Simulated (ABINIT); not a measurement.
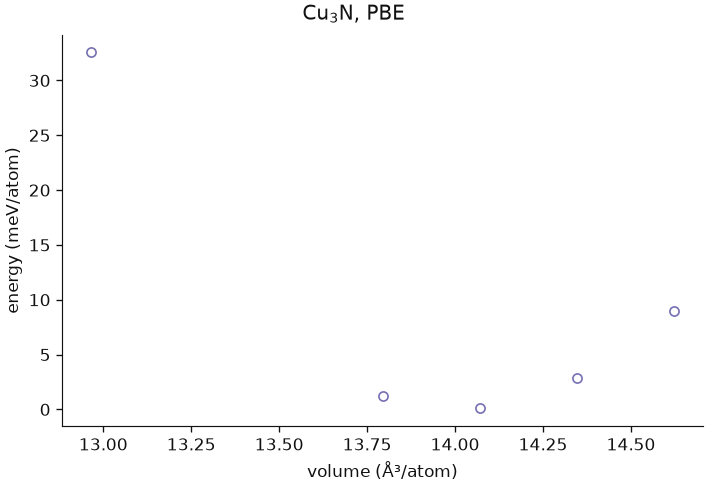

Plotted: energy against volume for Cu₃N, space group Pm-3m (No. 221).

Starting cell:
```
Cu N
1.0
     3.80700    0.00000    0.00000
     0.00000    3.80700    0.00000
     0.00000    0.00000    3.80700
Cu N
3 1
Cartesian
  0.0000 0.0000 1.9035
  0.0000 1.9035 0.0000
  1.9035 0.0000 0.0000
  0.0000 0.0000 0.0000
```

Method: plane-wave DFT, no spin polarisation; energies at scaled volumes of the given cell, shape and fractions fixed, counted from the fit's minimum, third-order Birch-Murnaghan fit (ABINIT 10.8.3). Level: PBE.

| setting | value |
| --- | --- |
| k mesh | 7×7×7 |
| occupations | Fermi–Dirac |
| smearing width | 0.05 eV |
| potentials | unnamed-code PAW PBE default generated set, frozen core |
| wave cutoff | 517 eV |
| program settings | ecut fine grid 1034.03 eV |

The points at volume 13.24 Å³/atom and 13.52 Å³/atom are left out of the plot. What values does the calculation give there?

```
volume (Å³/atom)  energy (meV/atom)
           13.24              16.90
           13.52               6.64
```

Limits of the calculation: paw spheres overlap; pressures at fixed basis lie under the slope of the energies.

The PBE equation of state behind this (4 atoms in its input) took 9.9 min on one thread of Arm Neoverse V1. The command was `abinit run.abi > log 2>&1`. The host was shared with other jobs.
